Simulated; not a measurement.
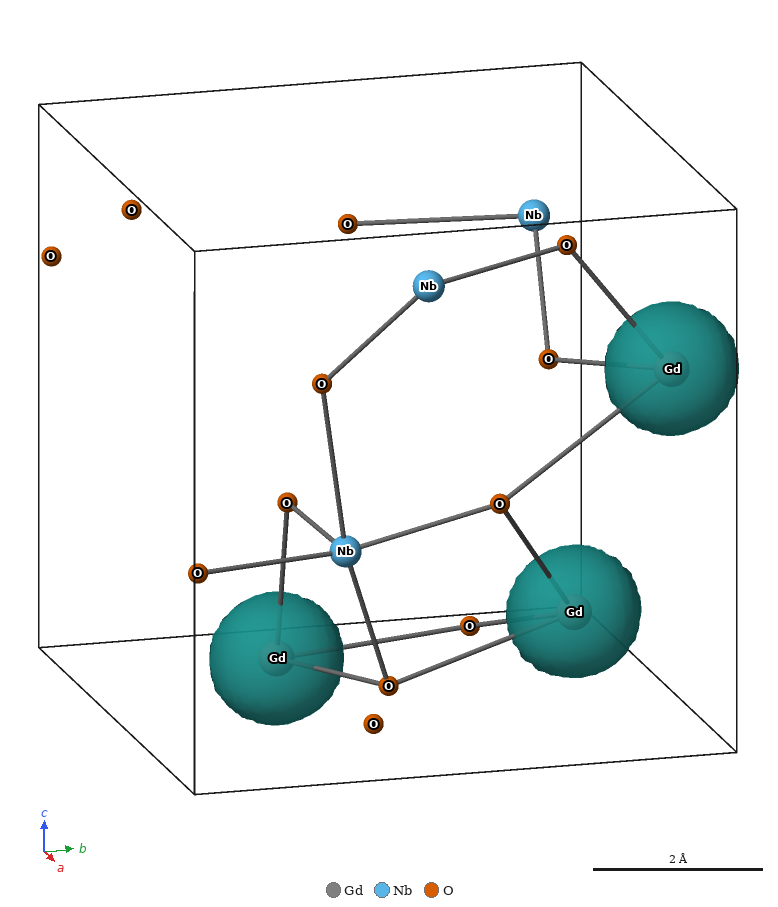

GdNbO4 (amorphous cell). Isosurfaces of the magnetisation density (up minus down) at +0.5 (teal) and −0.5 e/Å³ (pink), seen slightly off an axis. Sticks mark near contacts.

Not relaxed (largest force 0.7 eV/Å); spin-polarised.

Method: DFT PBE, scalar-relativistic, plane waves, PAW.

Where is the spin, and how is it ordered?

The largest spin moments sit on Gd: +6.8 μB (×3) in one cell of 18 atoms: parallel moments (a ferromagnetic arrangement) in this solution. The cell of the calculation (18 atoms) carries 21.0 μB of net spin moment. Only one sign reaches the isovalue.

Run time: the PBE single point behind this (18 atoms in its input) took 34 s of wall time on 8 threads of Arm Neoverse V2, with a peak memory of 2.3 GiB. The host was shared, and the program was a development build.
